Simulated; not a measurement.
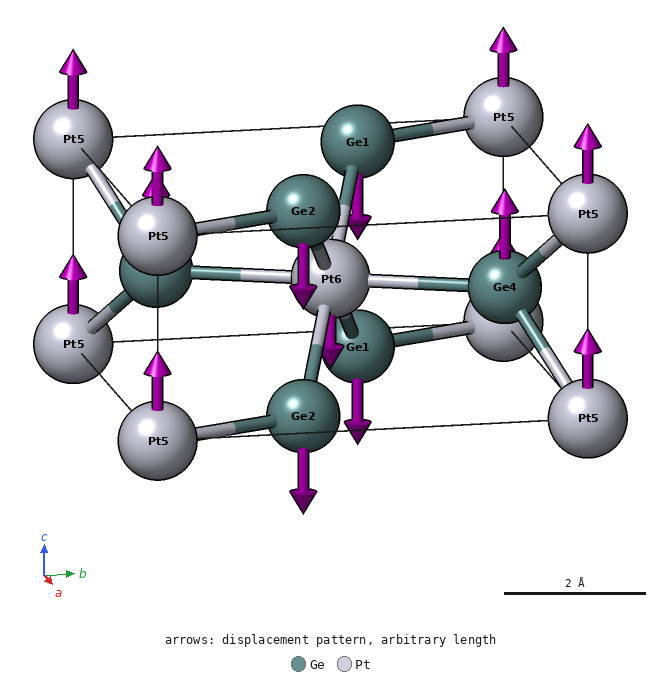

The lowest optical mode of a crystal of Ge$_{2}$Pt, space group Pnnm (No. 58), at the zone centre. The purple arrows are the displacements of the atoms (eigenvector over the root of the mass), of arbitrary overall length and sign. The picture is a ball-and-stick view of the cell of the calculation, seen slightly off an axis.

These are results of DFT PBE, scalar-relativistic, plane waves, PAW, not measurements. (plane-wave cutoff 420 eV; k-point mesh 6 × 6 × 12; occupations fermi dirac; smearing width 0.15 eV; no spin polarisation)

The frequencies depend somewhat on the k-mesh and the smearing.

**Is the structure stable against all modes at this point?**

Yes: this softest mode has a real frequency, and so have all others here. That speaks for this wave vector alone: the rest of the zone isn't judged here. This is the A_u mode at 73 cm⁻¹, the lowest optical level, silent by symmetry (neither infrared- nor Raman-active). All motion is along c; atoms of one kind move against one another, with no net shift of any sublattice; the kinetic energy is shared as Ge 51 %, Pt 49 %.

Run time: the PBE phonon run behind this needed 11 min of wall time on 2 threads of Intel Xeon at 2.5 GHz (Skylake/Cascade Lake), with a peak memory of 2.7 GiB. Command: `dft run input.yaml --threads 2 --pin off --max-ram 7168MiB --backend cpu --events-out ev --progress --plain --runs-dir out`. The host was shared with other jobs. The program was a development build.
